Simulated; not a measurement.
**TlF₃: density, localisation and related maps**

```yaml
crystal:
  lattice:
    - [5.93319, 0.00000, 0.00000]
    - [0.00000, 7.00646, 0.00000]
    - [0.00000, 0.00000, 4.80009]
  atoms:
    - { symbol: Tl, position: [0.62964, 0.75000, 0.95965] }
    - { symbol: Tl, position: [0.87036, 0.25000, 0.45965] }
    - { symbol: Tl, position: [0.12964, 0.75000, 0.54035] }
    - { symbol: Tl, position: [0.37036, 0.25000, 0.04035] }
    - { symbol: F, position: [0.16313, 0.43266, 0.34213] }
    - { symbol: F, position: [0.33687, 0.56734, 0.84213] }
    - { symbol: F, position: [0.66313, 0.06734, 0.15787] }
    - { symbol: F, position: [0.83687, 0.93266, 0.65787] }
    - { symbol: F, position: [0.53592, 0.25000, 0.63018] }
    - { symbol: F, position: [0.96408, 0.75000, 0.13018] }
    - { symbol: F, position: [0.03592, 0.25000, 0.86982] }
    - { symbol: F, position: [0.46408, 0.75000, 0.36982] }
    - { symbol: F, position: [0.16313, 0.06734, 0.34213] }
    - { symbol: F, position: [0.33687, 0.93266, 0.84213] }
    - { symbol: F, position: [0.66313, 0.43266, 0.15787] }
    - { symbol: F, position: [0.83687, 0.56734, 0.65787] }
```

Space group Pnma; a cell that goes back to a database of computed crystals (as listed there, or changed since), not necessarily the ambient phase.

Method: DFT, r2SCAN, plane-wave PAW, default files, scalar-relativistic.

In a PAW calculation such maps are meaningful between the atoms, not at the nuclei.

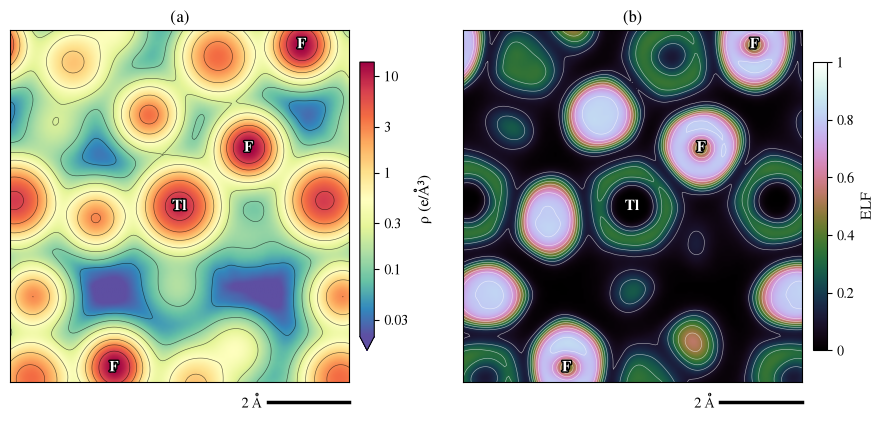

Figure 1. (a) valence charge density (pseudo); (b) ELF on the (111) plane of the conventional cell.

Describe what can be read from this map.

Answer.
- The plane passes through Tl and F nuclei.
- Atoms just off the plane (Tl, 0.3 Å away and F, 0.5 Å away) can leave unmarked features too.
- Tl–F (2.23 Å): the density is about 0.48 e/Å³ at the midpoint; the ELF peaks at about 0.80 in the valence shell of F, 0.6 Å from its nucleus, and drops to about 0.10 between the two atoms (no shared electron pair shows on this line).
- Between the atoms the lowest density in this plane is 0.01 e/Å³.
- The ELF also peaks beside F, away from the bonds: lone-pair regions.

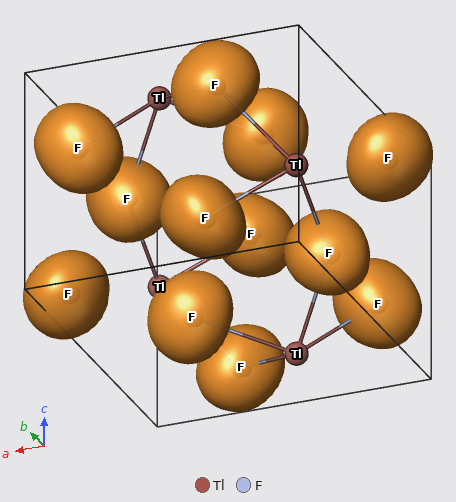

Figure 2. Isosurface of the ELF at 0.6 (orange), seen at an oblique angle. Core shells and regions of very low density are left out. Sticks mark near contacts.

Where are the electrons localised?

Answer. At this value the surface marks out twelve regions wrapped around F (the valence shell of each), counted in one cell of 16 atoms. Regions shared between cells count once. Profiles from the grid: Tl–F (2.15 Å): the ELF peaks at about 0.80 in the valence shell of F, 0.6 Å from its nucleus, and drops to about 0.15 between the two atoms: no localised pair shows between them. Tl–F (2.20 Å): the ELF peaks at about 0.80 in the valence shell of F, 0.6 Å from its nucleus, and drops to about 0.10 between the two atoms; no shared electron pair shows on this line.

Metal or insulator at this level of theory?

Answer. It is gapped, with a Kohn–Sham gap of 2.0 eV at the computed k-points (the band edges may lie off the mesh, which would make the gap smaller).

Cost: the run behind this (16 atoms in its input) took 66 s on 4 threads of Arm Neoverse V2, with a peak memory of 1.7 GiB. Command: `dft run input.yaml --threads 4 --pin off --max-ram 8192MiB --backend cpu --events-out ev --progress --plain --runs-dir out`. The host was shared, so the time is rough. The program was a development build.
